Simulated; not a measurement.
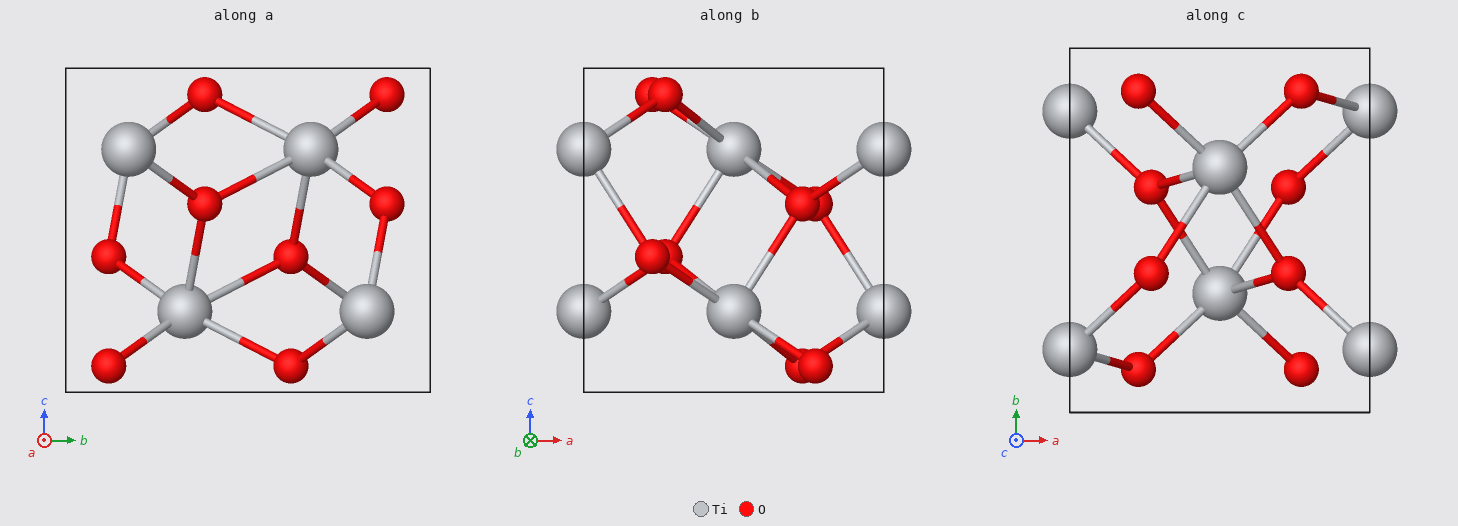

Ball-and-stick drawing of the structure, looking along the a axis, along the b axis and along the c axis. The lines enclose the conventional unit cell; boundary atoms appear with their images.

Unit-cell dimensions: a = 4.545 Å, b = 5.520 Å, c = 4.909 Å, α = 90.00°, β = 90.00°, γ = 90.00°.

Bonds shown: O–Ti up to 2.37 Å (cut-off distances).

Question: Formula?

Answer: TiO₂. The cell holds 4 Ti, 8 O, counting shared atoms by their share.

Question: What is the Hermann-Mauguin symbol of the space group?

Answer: Pbcn (No. 60), with Ti on 4c and O on 8d.

Question: What is O bonded to?

Answer: Three Ti at about 1.9 to 2.1 Å.

Question: What kind of network do the bonds form?

Answer: The bonds build a three-dimensional framework.

It goes back to a structure listed in the Materials Project. Earlier steps of the study may have refined or changed the cell and positions. The program was used for an electronic-structure calculation on it.

At this level of theory the cell isn't at rest (compressed, at 4 GPa), so its distances can differ from those at equilibrium, the more so the softer the solid.

The PBE single point behind this (12 atoms in its input) needed 41 s of wall time on one thread of Arm Neoverse V2, with a peak memory of 0.57 GiB. Command: `dft run input.yaml --threads 1 --pin off --max-ram 2560MiB --backend cpu --events-out ev --progress --plain --runs-dir out`. The host was shared, and the program was a development build.
